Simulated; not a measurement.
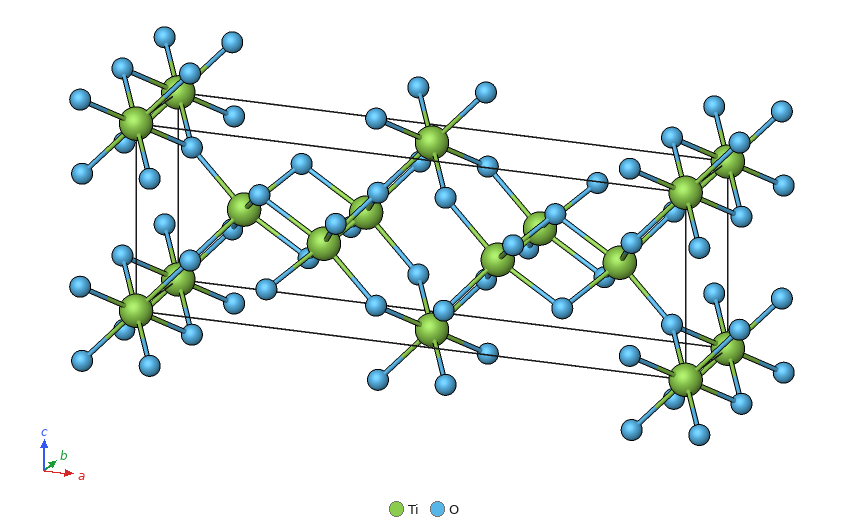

The figure gives a ball-and-stick picture of the atoms, viewed slightly off an axis. The edges of the conventional unit cell are marked. Some atoms of the next cells are drawn as well.

TiO2, space group C2/m (No. 12), a = 14.164 Å, b = 2.963 Å, c = 4.701 Å, α = 90.00°, β = 91.47°, γ = 90.00°. The cell started as a structure listed in the Materials Project. Earlier steps of the study, as a rule a relaxation of our own, may have changed the cell and positions, so they can lie some per cent off the listed ones. The program was used for an electronic-structure calculation on it.

This one geometry was computed with an electronic-structure code (DFT, plane waves, PAW) at four levels of theory: HSE06, PBE, r2SCAN and PBE0. It was relaxed beforehand with r2SCAN.

> Which level gives the highest pressure at this volume, and what does that say about its equilibrium volume?

Highest: PBE (4.8 GPa), which points to the largest equilibrium volume. Lowest, with the smallest volume: HSE06 (-2.6 GPa) and PBE0 (-2.7 GPa). Levels within 0.5 GPa of each other can't be told apart.

> How does the band gap change with the level of theory?

PBE: a gap of 2.29 eV, indirect; r2SCAN: a gap of 2.63 eV, indirect; HSE06: a gap of 3.81 eV, indirect; PBE0: a gap of 4.56 eV, indirect.

> Collect the results in a table.

| level | cutoff (eV) | k-mesh of the run's cell | gap (eV) | pressure (GPa) |
| --- | --- | --- | --- | --- |
| HSE06 | 420 | 6×4×6 | 3.81 | -2.6 |
| PBE | 420 | 8×6×8 | 2.29 | 4.8 |
| r2SCAN | 500 | 8×6×8 | 2.63 | 0.0 |
| PBE0 | 420 | 6×4×6 | 4.56 | -2.7 |

Gaps are taken on the k-mesh, the band path or extra points of each run.

Wall-clock times with 9 atoms in the input: PBE band structure, 26 s; r2SCAN single point, 51 s; PBE0 single point, 7.2 min; HSE06 single point, 7.7 min. They ran on 4 threads of Intel Xeon Platinum 8175M (Skylake/Cascade Lake). Launch command: `dft run input.yaml --threads 4 --pin off --max-ram 6451MiB --backend cpu --events-out ev --progress --plain --runs-dir out`. Each time covers all that its run computed. The hosts were shared with other jobs. The program was a development build.
